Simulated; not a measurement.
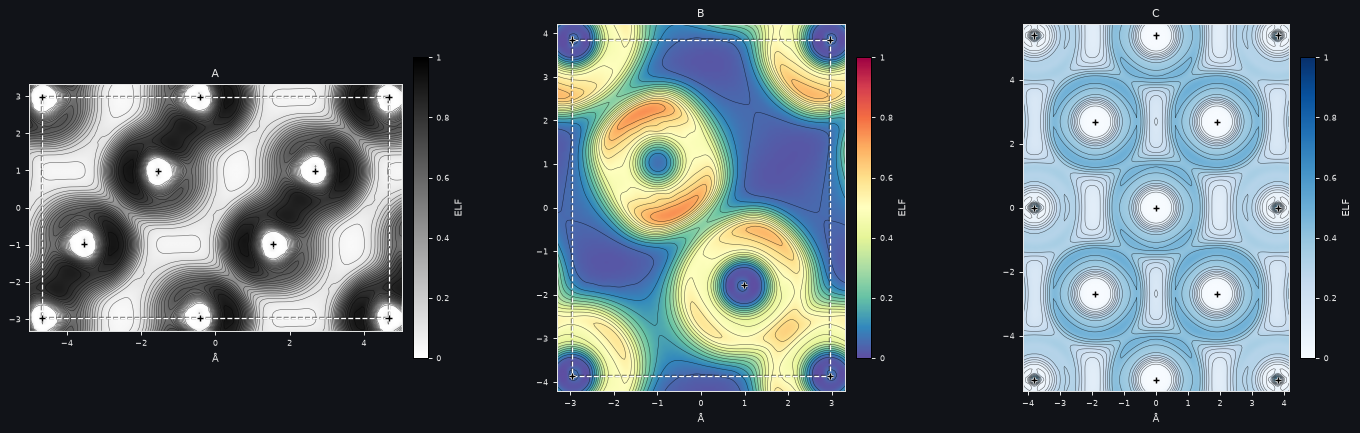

The ELF of 3 systems, each on a plane through atoms (crosses mark nuclei in the plane).

Level of theory: Kohn-Sham DFT of a periodic cell, PBEsol, built-in PAW.

System 1: GaSb3, the (110) plane of the conventional cell. Space group Fm-3m; a cell that goes back to a database of computed crystals (as listed there, or changed since), not necessarily the ambient phase; computed pressure about −6 GPa in this cell.

System 2: Te, the (110) plane of the conventional cell. Space group P3₁21.

```xyz
3
Lattice="4.4540 0.0000 0.0000 -2.2270 3.8573 0.0000 0.0000 0.0000 5.9240" Properties=species:S:1:pos:R:3 pbc="T T T"
Te    1.6279    2.8197    0.0000
Te   -0.5991    1.0376    3.9494
Te    1.1981    0.0000    1.9746
```

System 3: P, the (110) plane of the conventional cell. Space group R-3m; a cell that goes back to a database of computed crystals (as listed there, or changed since), not necessarily the ambient phase; not relaxed (largest force 0.4 eV/Å).

```cif
data_structure
_symmetry_space_group_name_H-M 'P 1'
_symmetry_Int_Tables_number 1
_cell_length_a 3.4283
_cell_length_b 3.4283
_cell_length_c 9.3260
_cell_angle_alpha 90.000
_cell_angle_beta 90.000
_cell_angle_gamma 120.000
_cell_volume 94.93
loop_
_atom_site_label
_atom_site_type_symbol
_atom_site_fract_x
_atom_site_fract_y
_atom_site_fract_z
_atom_site_occupancy
P1 P 0.66667 0.33333 0.10625 1
P2 P 0.33333 0.66667 0.43959 1
P3 P 0.00000 0.00000 0.77292 1
P4 P 0.00000 0.00000 0.22708 1
P5 P 0.66667 0.33333 0.56041 1
P6 P 0.33333 0.66667 0.89375 1
```

Question: Match each panel to its system.

Answer: Panel A is system 3, P: the plane holds P. P–P (2.28 Å): the ELF peaks at about 0.90 between the atoms. Panel B is system 2, Te: the plane holds Te. Te–Te (2.86 Å): the ELF peaks at about 0.65 between the atoms. Panel C is system 1, GaSb3: the plane holds Sb and Ga. Ga–Sb (3.29 Å): the ELF is about 0.35 at the midpoint.

Cost: 3 timed runs behind this (PBEsol single point; inputs of 2 to 4 atoms) needed 2.9 to 8.8 s of wall time each, on one thread of Intel Xeon at 2.3 GHz. Launch command: `dft run input.yaml --threads 1 --pin off --max-ram 3584MiB --backend cpu --events-out ev --progress --plain --runs-dir out`. The hosts were shared, and the program was a development build.
